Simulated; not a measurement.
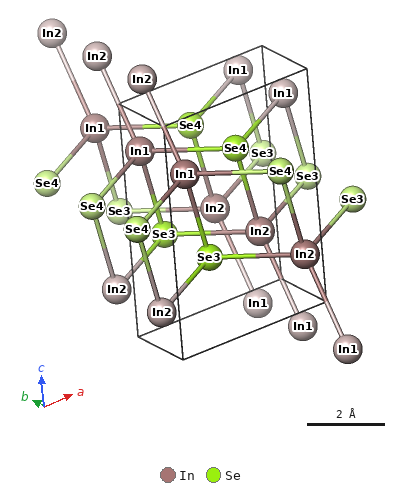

Fig. 1: The input geometry (ball-and-stick view of the reduced cell, repeated 1 × 2 × 1, seen slightly off an axis; neighbours outside the cell are drawn fainter; atoms are numbered from 1 in the order of the input). Near neighbours in the crystal (not all of them lie inside the picture): In has 1 In at 2.74 Å and 3 Se at 2.59 to 2.78 Å; Se has 3 In at 2.59 to 2.78 Å.

# Run report: InSe, band-structure calculation

InSe (P-1, 4 atoms in the cell), computed with DFT, PBE, all-electron LAPW, scalar-relativistic, no spin polarisation.

The structure derives from an entry of the Crystallography Open Database. It belongs to a series of runs on one base structure; here: equal xy, yz and zx shear strains of +1 %. Figures and captions count atoms from 1; the log counts them from 0 in places.

Output
```
LAPW: plane waves up to 8.975 Å⁻¹, error target 5.0e-4 eV per atom; small_component_spin mean_spin; Se in spheres of 1.250 Å, 24 of its electrons in bands, Dirac shells []; In in spheres of 1.343 Å, 21 of its electrons in bands, Dirac shells [] (how accurate: hamiltonian.pseudopotentials.lapw.basis_error, Limitations)
Engine: dft, x86_64-unknown-linux-gnu
Pseudopotentials: kind: all_electron
Pseudopotential: In, LAPW, valence charge 21, lapw/all_electron/scalar/gaussian/In, Koelling and Harmon's equation, gaussian nucleus
Pseudopotential: Se, LAPW, valence charge 24, lapw/all_electron/scalar/gaussian/Se, Koelling and Harmon's equation, gaussian nucleus
Functional definition: PBE
  parameter kappa = 0.804
  parameter beta = 0.06672455060314922
  exchange = pbe_x(kappa = kappa, mu = beta*pi^2/3)
  correlation = pbe_c(beta = beta)
Crystal: 4 atoms, lattice volume = 104.266 Å³
Basis set: ecut = 306.88452370286586 eV, 1267 PW (Γ), FFT grids on a1−a2, a1, a3, exchange–correlation at level 2
Bands: 54, of which v1, the nominal top of the filled ones, is band 45 counted from 1 (44 counted from 0)
Symmetry: 2 space group operations
Space group: P-1 (ITA 2), of the structure as read, at distance tolerance 4.7e-5 Å
k-points: 148 of 294
Non-local potential: In, projectors of the file, none
Non-local potential: Se, projectors of the file, none
Initial density: superposition of atomic densities (chi_scale 0.1, normalization cell, long waves kept (reshape's long-wave potential 0.05 eV rms))
Initial wavefunctions: plane waves of lowest kinetic energy (no species holds an atomic orbital)
Functional: x = pbe(κ = 0.804, μ = 0.2195149727645171), c = pbe(β = 0.06672455060314922)
iter 1 solved again at ethr=1.73e-3 eV; its pass at ethr=1.00e-1 eV (dr2=1.56e0 eV) is discarded
SCF iter   1: F=—  HF=-452345.541995 eV  |F-HF|=—  |Δ(HF+E_count)|=         —  Δρ=2.76e-2  dr2=1.56e0  ethr=1.73e-3  ⟨swp⟩=2.0  Hψ=50421  notcnv=0
preconditioner: auto → Resta (q_TF=auto, 2.662 Å⁻¹)  ε∞=3.2  [insulator: Δε(μ)=1.173 eV  Ē_g=14.962 eV  σ=0.020 eV  W_gap=1.00  n_scr=32 (ndim 8)  ℏωp=22.4 eV  f_vac=0.046  D(μ)=0.00/eV (n_scr^D=0)  ε∞_Penn≈3.2]
SCF iter   2: F=—  HF=-452345.089136 eV  |F-HF|=—  |Δ(HF+E_count)|=   4.53e-1  Δρ=1.28e-2  dr2=2.55e-1  ethr=1.73e-3  ⟨swp⟩=2.3  Hψ=24455  notcnv=0
SCF iter   3: F=—  HF=-452345.056645 eV  |F-HF|=—  |Δ(HF+E_count)|=   3.25e-2  Δρ=6.05e-3  dr2=5.45e-2  ethr=2.84e-4  ⟨swp⟩=2.0  Hψ=24414  notcnv=0
iter 4 solved again at ethr=2.71e-6 eV; its pass at ethr=6.05e-5 eV (dr2=2.44e-3 eV) is discarded
SCF iter   4: F=—  HF=-452345.057984 eV  |F-HF|=—  |Δ(HF+E_count)|=         —  Δρ=1.43e-3  dr2=2.44e-3  ethr=2.71e-6  ⟨swp⟩=2.0  Hψ=40700  notcnv=0
the basis was enlarged: its passes take 760.2 KiB over the memory plan, 1 of 1 planned eigensolver slots
SCF iter   5: F=—  HF=-452345.057366 eV  |F-HF|=—  |Δ(HF+E_count)|=   6.18e-4  Δρ=3.64e-4  dr2=1.57e-4  ethr=2.71e-6  ⟨swp⟩=3.0  Hψ=24391  notcnv=0
SCF iter   6: F=—  HF=-452345.057584 eV  |F-HF|=—  |Δ(HF+E_count)|=   2.18e-4  Δρ=9.43e-5  dr2=1.15e-5  ethr=1.75e-7  ⟨swp⟩=3.0  Hψ=24271  notcnv=0
SCF iter   7: F=—  HF=-452345.057601 eV  |F-HF|=—  |Δ(HF+E_count)|=   1.70e-5  Δρ=4.45e-5  dr2=3.21e-6  ethr=1.28e-8  ⟨swp⟩=3.0  Hψ=24149  notcnv=0
SCF iter   8: F=—  HF=-452345.057603 eV  |F-HF|=—  |Δ(HF+E_count)|=   2.59e-6  Δρ=1.39e-5  dr2=3.12e-7  ethr=3.57e-9  ⟨swp⟩=3.0  Hψ=24261  notcnv=0
SCF iter   9: F=-452345.057604 eV  HF=-452345.057604 eV  |F-HF|=1.23e-8  |Δ(HF+E_count)|=   3.17e-7  Δρ=5.30e-6  dr2=3.97e-8  ethr=3.47e-10  ⟨swp⟩=3.0  Hψ=24221  notcnv=0
SCF 1 converged in 9 iterations: F = -452345.057604 eV  dr2 = 3.97e-8
```

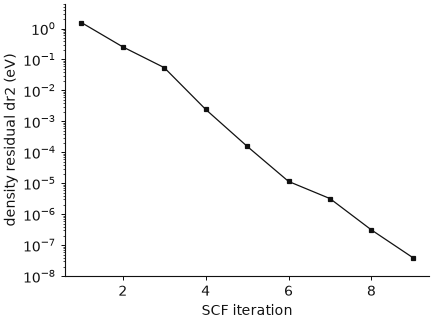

Fig. 2: Convergence of the self-consistent field: density residual dr2 against the SCF iteration. The residual falls at every step.

```
NSCF: frozen V_eff on 41 k-points
SCF converged after 9 iterations
Free energy (F): -452345.057604 eV
Harris-Foulkes:  -452345.057604 eV  (|F-HF|=1.23e-8)
Internal energy: -452345.057604 eV  (E = F + TS)
E sigma→0 (E₀):  -452345.057604 eV
Fermi energy:    10.885025 eV
--- Per-component energies (eV) ---
  E_band       = -4320.410502
  E_kinetic    = 471365.527578
  E_xc         = -13498.660985
  E_electrostatic = -910211.924196  (all electrons and nuclei)
  E_smearing   = -0.000000  (= −TS)
  E_closure    = 0.000000  (closes the sum)
  E_atoms      = -452331.196338  (free atoms, spherical and without spin; not in F)
  Σ components = -452345.057604   (vs F -452345.057604, Δ=0.00e0)
  Basis errors (estimates in eV, not in F): energy 2.4e-4 per atom: plane waves 2.2e-4 (1.3e-4 summed), levels above the bands 2.9e-171, relativity 1.5e-8, radial functions 1.9e-5, core shells 4.5e-7; eigenvalues (radial functions only) 4.5e-7; not estimated: angular momenta, meshes, grids; target (lapw.basis_error) 5.0e-4; muffin-tin radii Se 1.250 Å, In 1.343 Å
--- Forces (eV/Å), atoms counted from 1 ---
  atom   1  In    -0.17116454     0.01219621     0.47442816
  atom   2  In     0.17116454    -0.01219621    -0.47442816
  atom   3  Se    -0.68691351     0.04133321    -0.10651521
  atom   4  Se     0.68691351    -0.04133321     0.10651521
  max |Σ_I F_I| component: 0.00e0 eV/Å
--- Stress (GPa, compression-positive) ---
        5.101476      -0.140597       1.807205
       -0.140597       1.459856      -0.198605
        1.807205      -0.198605       1.965730
  P = ⅓ Tr σ = 2.8424 GPa (28.424 kbar)
--- Band table (eV; the first three rows and the last of 148) ---
  k-point 0: bands = ["-197.0353", "-197.0353", "-136.5263", "-136.5263", "-136.4937", "-136.4937", "-136.4860", "-136.4860", "-104.7873", "-104.7852", "-63.2890", "-63.2879", "-63.2870", "-63.2868", "-63.2556", "-63.2263", "-36.7371", "-36.7366", "-36.7281", "-36.7275", "-36.7234", "-36.7230", "-36.6990", "-36.6984", "-36.6965", "-36.6963", "-4.2755", "-4.2465", "-3.9465", "-3.9210", "-3.8818", "-3.8781", "-3.8550", "-3.7722", "-3.7636", "-3.6164", "-3.0342", "-1.0462", "5.7491", "6.3727", "6.4682", "7.6789", "8.1346", "8.6635", "9.2726", "13.1904", "13.9392", "14.8199", "15.0993", "15.7678", "15.7699", "17.4837", "19.0677", "20.2695"]
  k-point 1: bands = ["-197.0353", "-197.0353", "-136.5263", "-136.5263", "-136.4937", "-136.4937", "-136.4860", "-136.4860", "-104.7873", "-104.7852", "-63.2890", "-63.2879", "-63.2870", "-63.2868", "-63.2556", "-63.2263", "-36.7371", "-36.7366", "-36.7280", "-36.7275", "-36.7234", "-36.7230", "-36.6989", "-36.6984", "-36.6965", "-36.6963", "-4.2799", "-4.2475", "-3.9474", "-3.9151", "-3.8819", "-3.8814", "-3.8565", "-3.7663", "-3.7628", "-3.6159", "-2.9027", "-1.1737", "5.1740", "6.0732", "6.6318", "8.1757", "8.2501", "9.3311", "9.3675", "12.8382", "13.0014", "14.5573", "14.9446", "15.9828", "16.8703", "17.4496", "18.3375", "19.5760"]
  k-point 2: bands = ["-197.0353", "-197.0353", "-136.5263", "-136.5263", "-136.4937", "-136.4937", "-136.4860", "-136.4860", "-104.7873", "-104.7852", "-63.2890", "-63.2879", "-63.2870", "-63.2868", "-63.2556", "-63.2263", "-36.7371", "-36.7366", "-36.7280", "-36.7275", "-36.7233", "-36.7231", "-36.6988", "-36.6985", "-36.6965", "-36.6963", "-4.2855", "-4.2503", "-3.9493", "-3.9061", "-3.8878", "-3.8795", "-3.8599", "-3.7623", "-3.7564", "-3.6136", "-2.5414", "-1.5269", "4.4416", "5.4856", "7.3832", "8.5627", "8.9961", "9.3644", "9.9867", "12.0147", "12.2533", "13.9378", "14.8939", "16.4810", "16.8073", "17.1110", "18.3044", "19.5511"]
  k-point 147: bands = ["-197.0353", "-197.0353", "-136.5263", "-136.5263", "-136.4937", "-136.4937", "-136.4860", "-136.4860", "-104.7873", "-104.7852", "-63.2893", "-63.2878", "-63.2870", "-63.2868", "-63.2554", "-63.2266", "-36.7372", "-36.7364", "-36.7280", "-36.7276", "-36.7233", "-36.7231", "-36.6988", "-36.6986", "-36.6963", "-36.6963", "-4.3113", "-4.1886", "-4.0474", "-4.0014", "-3.9031", "-3.8727", "-3.8268", "-3.7907", "-3.7453", "-3.5691", "-1.7777", "-1.6254", "4.0537", "5.5384", "6.9867", "8.1965", "8.5148", "9.0648", "9.4768", "12.0279", "12.6893", "13.9573", "14.6366", "15.5979", "15.9623", "16.3661", "18.8013", "19.5786"]
```

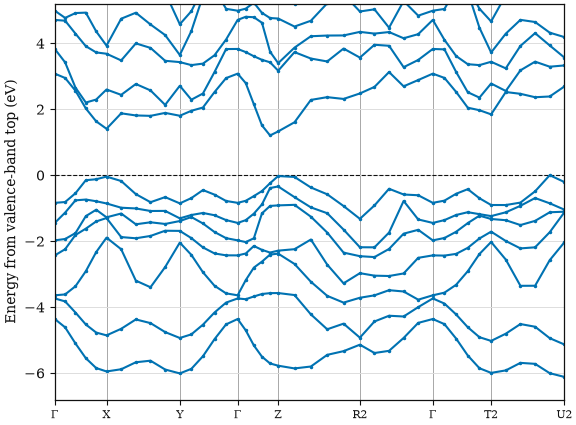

Fig. 3: Band structure along Γ–X–Y–Γ–Z–R2–Γ–T2–U2, with energies from the valence-band top. There is a gap of 1.21 eV on this path, indirect, from between T2 and U2 to between Γ and Z.

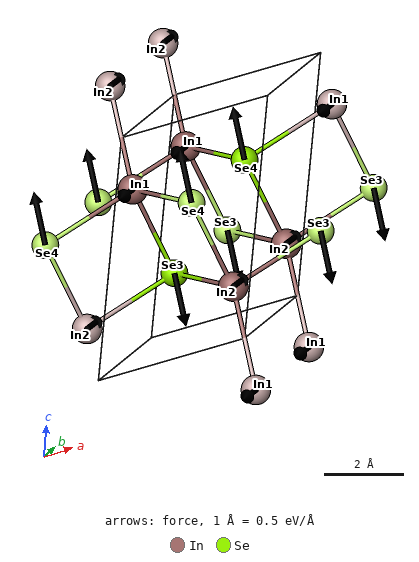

Fig. 4: Forces on the atoms as black arrows (ball-and-stick view of the reduced cell, seen slightly off an axis; neighbours outside the cell are drawn fainter; atoms are numbered from 1 in the order of the input). The largest act on Se3, Se4 (0.70 eV/Å); In1, In2 (0.50 eV/Å). The geometry is not a stationary point of this energy.

The run was set up as follows.

Input
```yaml
crystal:
  lattice:
    - [5.8576276766, -2.0256604866, 0.0190645134]
    - [5.8781776766, 2.0843395134, 0.0396145134]
    - [-1.5777974142, 0.0136212036, 4.3156593279]
  atoms:
    - { symbol: In, position: [0.884, 0.884, 0.005] }
    - { symbol: In, position: [0.116, 0.116, 0.995] }
    - { symbol: Se, position: [0.66, 0.66, 0.642] }
    - { symbol: Se, position: [0.34, 0.34, 0.358] }
kpoints:
  mp_grid: { grid: [7, 7, 6] }
  band_path:
    path:
      - [0.0, 0.0, 0.0]
      - [0.0, 0.0, -0.5]
      - [0.0, -0.5, 0.0]
      - [0.0, 0.0, 0.0]
      - [-0.5, -0.5, 0.0]
      - [-0.5, 0.0, 0.5]
      - [0.0, 0.0, 0.0]
      - [-0.5, 0.0, 0.0]
      - [-0.5, -0.5, 0.5]
    npoints: 5
scf:
  occupations: { method: fermi_dirac, width: 0.02 }
hamiltonian:
  xc: pbe
  pseudopotentials: { kind: all_electron, lapw: { basis_error: 0.0005 } }
output:
  forces: true
  stress: true
  eigenvalues: true
```

Command:
```bash
dft run input.yaml --threads 1 --pin off --max-ram 4096MiB --backend cpu --events-out ev --progress --plain --runs-dir out
```

Key numbers

| quantity | value |
| --- | --- |
| outcome | converged |
| space group (tolerance 0.01 Å) | P-1 (2) |
| electrons in bands (core shells apart) | 90 |
| free energy | −452345.0576 eV |
| Fermi energy | 10.885 eV |
| gap on the k-point mesh | 0.90 eV |
| pressure | 2.84 GPa |
| largest force (length of the vector) | 0.696 eV/Å |
| hardware | 1 thread of Intel Xeon (Granite Rapids), 64 GiB of memory available, shared host |
| wall time | 2 min |
| peak memory | 1.6 GiB |
